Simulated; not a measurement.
**PtSe2: density, localisation and related maps**

Input file:

```
crystal:
  lattice:
    - [-3.7150659736, 0.0, 0.0]
    - [0.0, 0.0, -4.5588344711]
    - [0.0, -6.4346830198, 0.0]
  atoms:
    - { symbol: Pt, position: [0.5366076944, 0.0, 0.5] }
    - { symbol: Pt, position: [0.9633923056, 0.0, 1.0] }
    - { symbol: Se, position: [0.4756060554, 0.725021786, 0.1666666667] }
    - { symbol: Se, position: [0.0243939446, 0.725021786, 0.6666666667] }
    - { symbol: Se, position: [0.0243939446, 0.274978214, 0.3333333333] }
    - { symbol: Se, position: [0.4756060554, 0.274978214, 0.8333333333] }
basis:
  ecutwfc: 420
kpoints:
  mp_grid: { grid: [10, 10, 6] }
hamiltonian:
  xc: lda
  pseudopotentials: { kind: paw, paw: { folder: soft_1 } }
  dispersion: d3bj
scf:
  occupations: { method: gaussian, width: 0.15 }
output:
  forces: true
  stress: true
  eigenvalues: true
  write_density: true
  write_potential: true
  elf: true
  volumetric_format: npy
```

Launched as:

```sh
dft run input.yaml --threads 2 --pin off --max-ram 4096MiB --backend cpu --events-out ev --progress --plain --runs-dir out
```

Below, planes, directions and counts refer to the conventional cell (a = 4.56 Å, b = 3.72 Å, c = 6.43 Å, α = 90.00°, β = 90.00°, γ = 90.00°).

Space group P2/c; a point of a scan over the structure, not its minimum; not relaxed (largest force 1.1 eV/Å); PAW files of the earlier set (soft_1).

The calculation used DFT LDA+D3(BJ), scalar-relativistic, plane waves, PAW.

The density is the valence pseudo-density of a PAW calculation; it isn't the true density close to the nuclei.

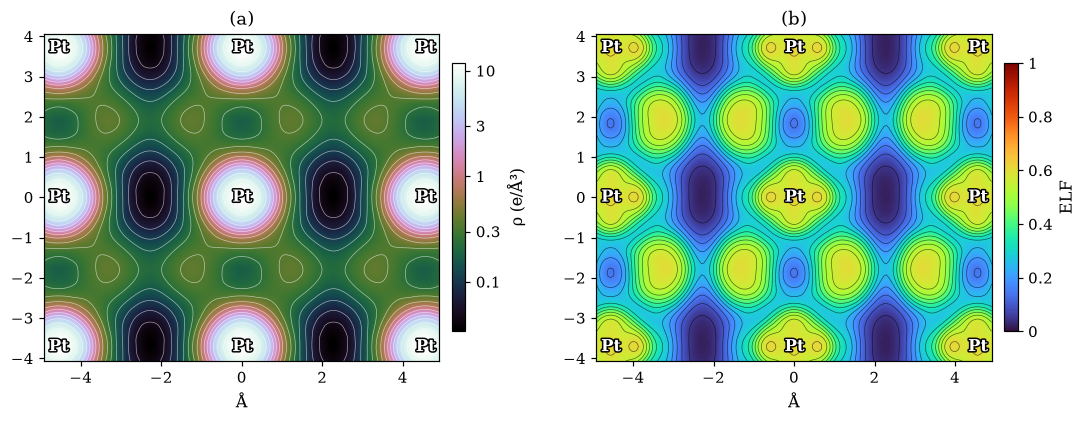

Figure 1. (a) valence pseudo-density; (b) ELF on the (001) plane of the conventional cell.

**Interpret the plot.**

Atoms in the plane: Pt.
Between the atoms the lowest density in this plane is 0.03 e/Å³.
The features right at Pt lie inside the PAW spheres, where the map follows smoothed inner orbitals and isn't to be read closely.

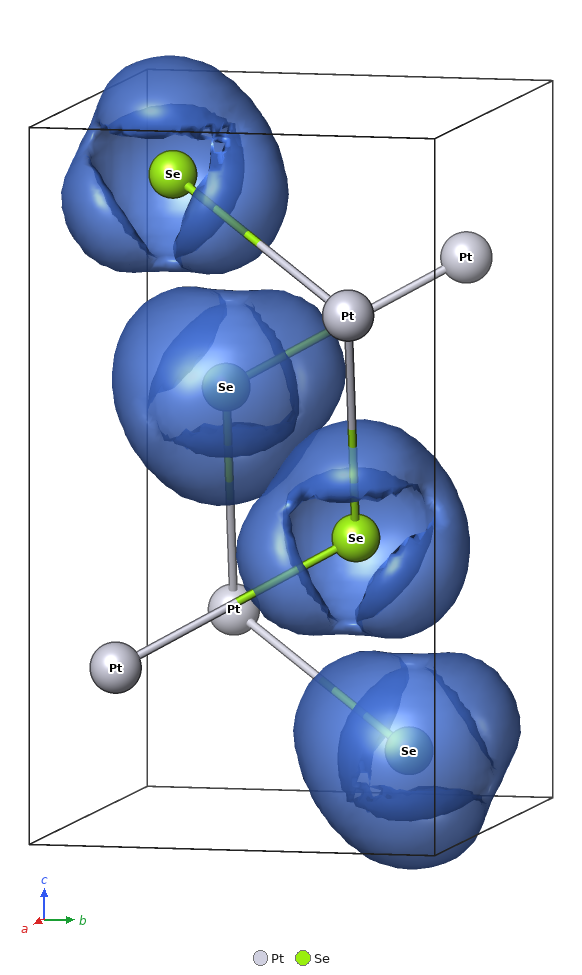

Figure 2. Isosurface of the ELF at 0.7 (blue), seen slightly off an axis. Only the valence region is drawn (cores and ρ < 0.01 e/Å³ removed). Sticks mark near contacts.

**Where are the electrons localised?**

The ELF exceeds this value in four regions wrapped around Se (the valence shell of each), counted in one cell of 6 atoms. Regions shared between cells count once. Profiles from the grid: Pt–Se (2.45 Å): the ELF is about 0.45 at the midpoint. Pt–Se (2.49 Å): the ELF is about 0.45 at the midpoint.

**Does the calculation make it a metal, or give it a gap?**

It has no gap at the Fermi level in this calculation; for some compounds with open d or f shells that is a failure of the functional, or of the magnetic order tried, and not a property.

Timing: the LDA+D3(BJ) single point behind this (6 atoms in its input) needed 99 s on 2 threads of Arm Neoverse N1, with a peak memory of 0.96 GiB. The host was shared, and the program was a development build.
